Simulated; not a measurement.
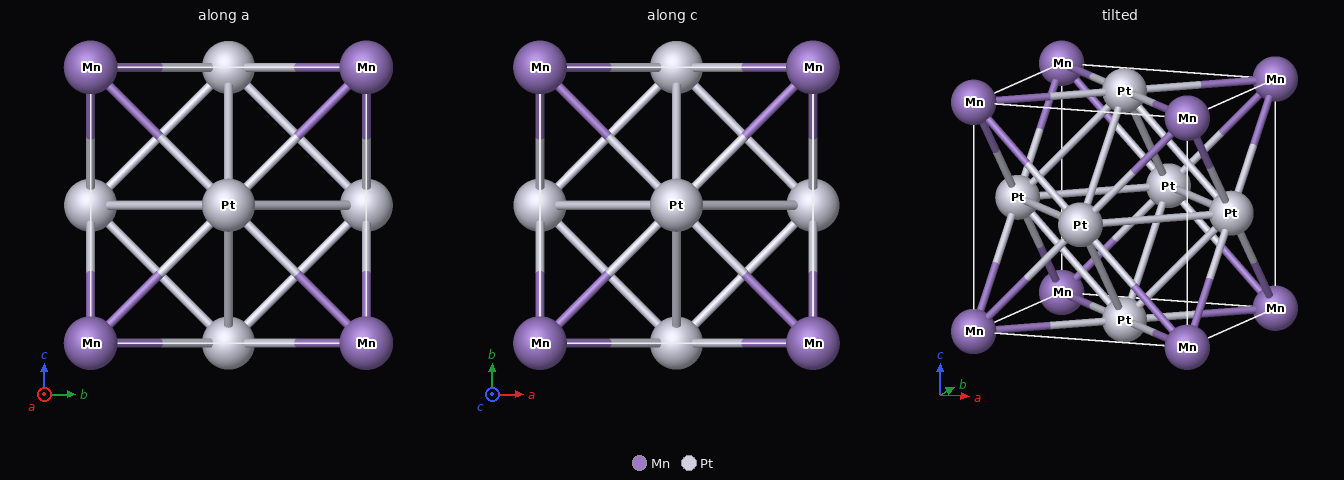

Shown here is a ball-and-stick view of the crystal, taken along the a axis, along the c axis and slightly off an axis. One unit cell is framed, with atoms on its boundary repeated. Cell: a = 3.884 Å, b = 3.923 Å, c = 3.923 Å, α = 90.00°, β = 90.00°, γ = 90.00°.

- It has the composition MnPt₃.
- Strictly the space group is P4/mmm (No. 123, within 0.01 Å). It is a distorted form of a primitive cubic structure, space group Pm-3m (No. 221) within 0.25 Å: Cu₃Au (L1₂) type.
- It has 4 atoms to the cell (1 Mn, 3 Pt).
- About every Mn there are twelve Pt in a cuboctahedral arrangement at about 2.8 Å. The Pt atoms are each bonded to eight Pt and four Mn in a cuboctahedral arrangement (about 2.8 Å to Pt, 2.8 Å to Mn).
- The bonds build a three-dimensional framework.

The cell started as a structure as deposited in the Crystallography Open Database. The cell was then strained or its atoms displaced on purpose. The program was used for an electronic-structure calculation on it.

The PBE single point with spin-orbit coupling behind this (4 atoms in its input) took 54 s of wall time on 4 threads of Intel Xeon Platinum 8488C (Sapphire Rapids), with a peak memory of 1.4 GiB. The host was shared with other jobs. The program was a development build.
